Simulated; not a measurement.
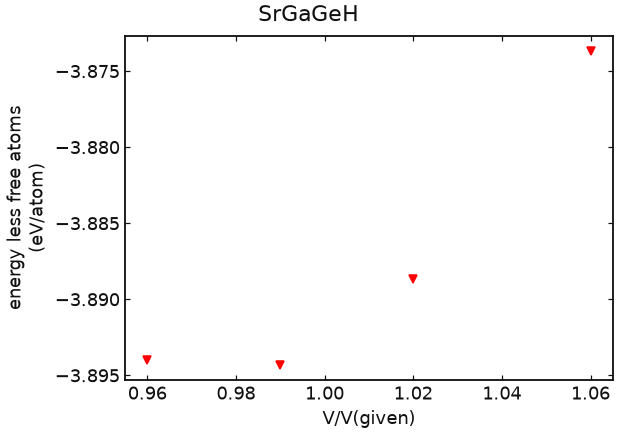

The plot gives the computed energy less free atoms against V/V(given) for SrGaGeH, space group P3m1 (No. 156).

Structure:
```
CELL_PARAMETERS angstrom
4.22210 0.00000 0.00000
-2.11110 3.65640 0.00000
0.00000 0.00000 4.96910
ATOMIC_POSITIONS crystal
Sr 0.00000 0.00000 0.00000
Ga 0.66667 0.33333 0.55850
Ge 0.33333 0.66667 0.44020
H 0.66667 0.33333 0.90560
```

Computed with an electronic-structure code: periodic Kohn-Sham DFT of a crystal at fixed atoms, scaled to the stated factor times the given cell; pressure positive in compression, energy less spherical unpolarised free atoms. Level: PBEsol.

- method: all-electron LAPW
- relativity: scalar
- k mesh: 8×8×6
- occupations: Fermi–Dirac
- smearing width: 0.03 eV
- basis error target: 1 (meV/atom)
- nucleus: Gaussian

V(given) is 19.18 Å³/atom.

From this curve and the settings, what does the calculation give for the pressure at the same points?

The pressure falls from 1.013 GPa at V/V(given) 0.96 to −3.931 GPa at 1.06, and changes sign near 0.98.

| V/V(given) | pressure (GPa) |
| --- | --- |
| 0.96 | 1.013 |
| 0.99 | −0.775 |
| 1.02 | −2.286 |
| 1.06 | −3.931 |

Limits of the calculation: small gap, it may come from the mesh; the atomic fractions, and in a volume scan the shape, are frozen while scaling, which makes layered, chain and framework solids too stiff.

Cost: 4 timed runs behind this (inputs of 4 atoms) took 2.3 min of wall time each, on one thread of Arm Neoverse V1. Launch command: `dft run input.yaml --threads 1 --pin off --max-ram 4096MiB --backend cpu --events-out ev --progress --plain --runs-dir out`. The hosts were shared, so the times are rough. The program was a development build.
